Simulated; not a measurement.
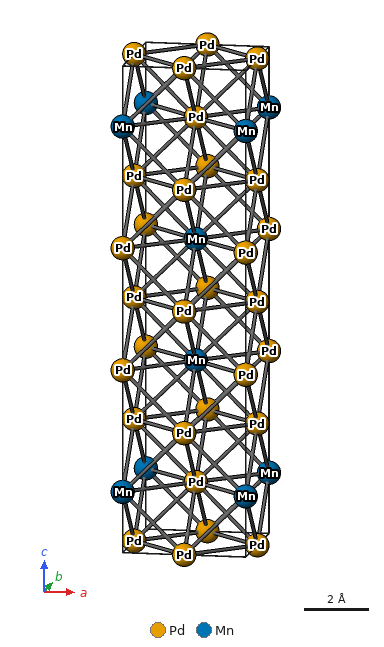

Drawn in the ball-and-stick manner and seen slightly off an axis. The conventional unit cell is drawn as a box.

Pairs joined by sticks: Mn–Pd up to 3.11 Å, Pd–Pd up to 3.10 Å (cut-off distances).

The composition is MnPd₃.

Q: How many neighbours does Pd have, and of what kind?

A: Eight Pd and four Mn in a cuboctahedral arrangement (about 2.8 Å to Pd, 2.8 Å to Mn).

Q: How many neighbours does Mn have, and of what kind?

A: Twelve Pd in a cuboctahedral arrangement at about 2.8 Å.

Q: In how many dimensions do the bonds extend?

A: The bonds build a three-dimensional framework.

The model is a structure as deposited in the Crystallography Open Database, scaled to 101.9 % of the listed volume; its atoms and cell weren't optimised. The program was used for an electronic-structure calculation on it.

Timing: the run behind this (8 atoms in its input) took 5.1 min on one thread (processor not recorded). The program was a development build.
